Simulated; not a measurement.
Take the following structure.

```
CELL_PARAMETERS angstrom
3.27904 0.00000 0.00000
-1.63952 2.83973 0.00000
0.00000 0.00000 12.79283
ATOMIC_POSITIONS crystal
W 0.66667 0.33333 0.75000
W 0.33333 0.66667 0.25000
Se 0.33333 0.66667 0.88168
Se 0.66667 0.33333 0.38168
Se 0.33333 0.66667 0.61832
Se 0.66667 0.33333 0.11832
```

Q: What crystal do these data define?

A: The solid is WSe$_{2}$. The lattice is primitive hexagonal and the space group P6_3/mmc (No. 194). Its structure type: 2H molybdenite (MoS₂) type. The cell holds 6 atoms (2 W, 4 Se), Z = 2. Around each W lie six Se in a trigonal prismatic arrangement at 2.53 Å. The Se atoms are each bonded to three W in a trigonal pyramidal arrangement at 2.53 Å. Some metal-metal contacts may not be counted. The contacts within bonding distance build WSe2 layers parallel to (001).

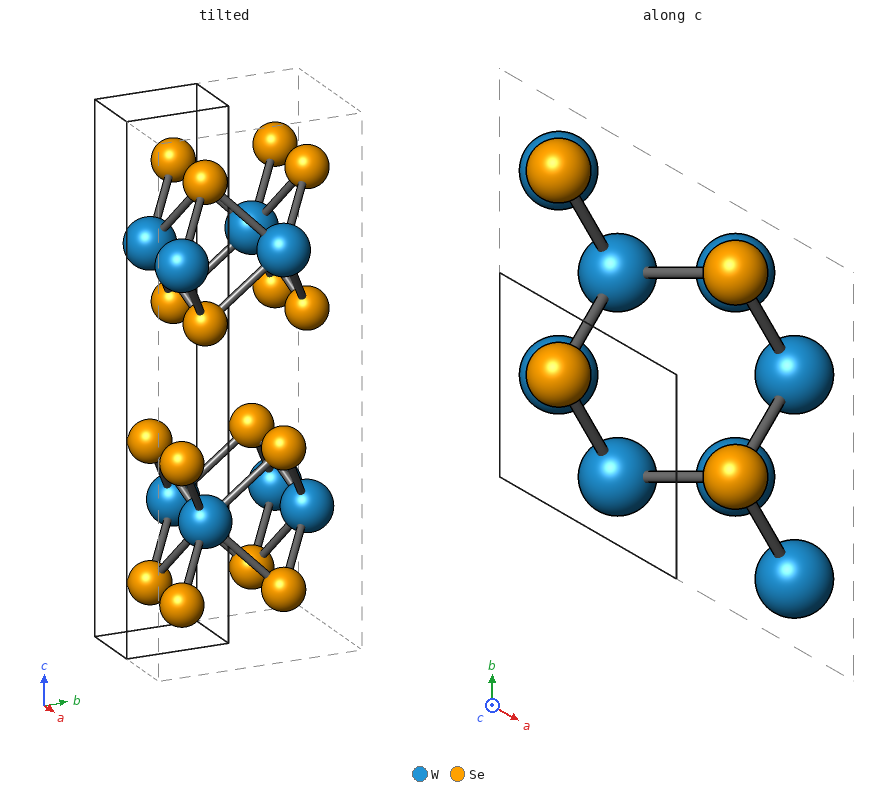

This ball-and-stick model is shown slightly off an axis and along the c axis. One conventional unit cell is drawn solid; the view covers 2×2×1 cells.

The cell started as a structure listed in the Materials Project. Earlier steps of the study, as a rule a relaxation of our own, may have changed the cell and positions, so they can lie some per cent off the listed ones. The program was used for an electronic-structure calculation on it.

A run of the PBE+D3(BJ) single point behind this (24 atoms in its input) needed 4.4 s (wall time) on 4 threads of Intel Xeon 6975P-C (Granite Rapids), with a peak memory of 2 GiB. The command was `dft run input.yaml --threads 4 --pin off --max-ram 10240MiB --backend cpu --events-out ev --progress --plain --runs-dir out`. The host was shared with other jobs. The program was a development build.
